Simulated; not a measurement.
Ta (charge +6): geometry relaxation

Ta (slab, 3 atoms in the cell, total charge +6), set up with DFT, PBEsol, plane waves, PAW, PAW set soft_1.

The structure derives from an entry of the Crystallography Open Database. The input holds or restrains some coordinates.

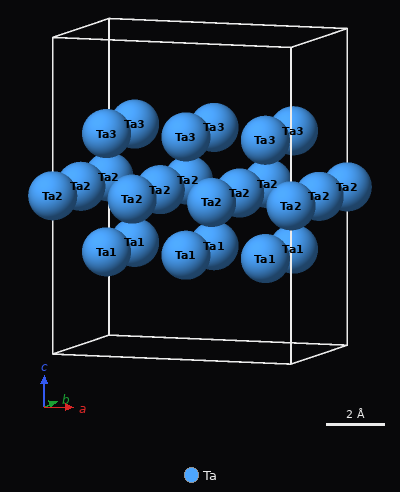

**Figure 1.** The input geometry (spheres-only view of the 3 × 2 repeat of the cell, with the vacuum cut short, seen slightly off an axis; atoms are numbered from 1 in the order of the input).

**Outcome**

- outcome: refused by the program
- hardware: 1 thread of Arm Neoverse V1, 24 GiB of memory available, shared host

**Diagnosis**

The input was spoiled on purpose: a charge that the system can't hold (`total_charge`). So large a charge makes the cell unphysical, and its energy depends on the uniform background. The program refused the input: “efield: with total_charge ≠ 0 without external_charges — the saw-weighted dipole of a charged cell depends on the ramp position (the isolated-slab reference a dipole correction restores does not exist for a charged slab), so the field energy is ill-defined under the jellium convention …”

**Input**
```yaml
crystal:
  lattice:
    - [2.9524503657, 0.0, 0.0]
    - [0.0, 2.9524503657, 0.0]
    - [0.0, 0.0, 18.1753953494]
  atoms:
    - { symbol: Ta, position: [0.5, 0.5, 0.3851360515] }
    - { symbol: Ta, position: [0.0, 0.0, 0.5] }
    - { symbol: Ta, position: [0.5, 0.5, 0.6148639485] }
basis:
  ecutwfc: 420
kpoints:
  mp_grid: { grid: [10, 10, 1] }
hamiltonian:
  xc: pbesol
  pseudopotentials: { kind: paw, paw: { folder: soft_1 } }
scf:
  occupations: { method: gaussian, width: 0.1 }
  max_iter: 100
output:
  forces: true
  eigenvalues: true
relax:
  adjacent_minimum: "off"
  f_tol: 0.03
  max_steps: 50
  constraints: [{ sites: [0] }]
efield:
  axis: 3
  dipole_correction: true
  ramp_width: 0.04
total_charge: 6
```

Run as:
```bash
dft run input.yaml --threads 1 --pin off --max-ram 3072MiB --backend cpu --events-out ev --progress --plain --runs-dir out
```

**Log**
```
Error: efield: with total_charge ≠ 0 without external_charges — the saw-weighted dipole of a charged cell depends on the ramp position (the isolated-slab reference a dipole correction restores does not exist for a charged slab), so the field energy is ill-defined under the jellium convention; neutralise the cell or drop the efield: block, which crystal.periodic lets a charged slab do
```
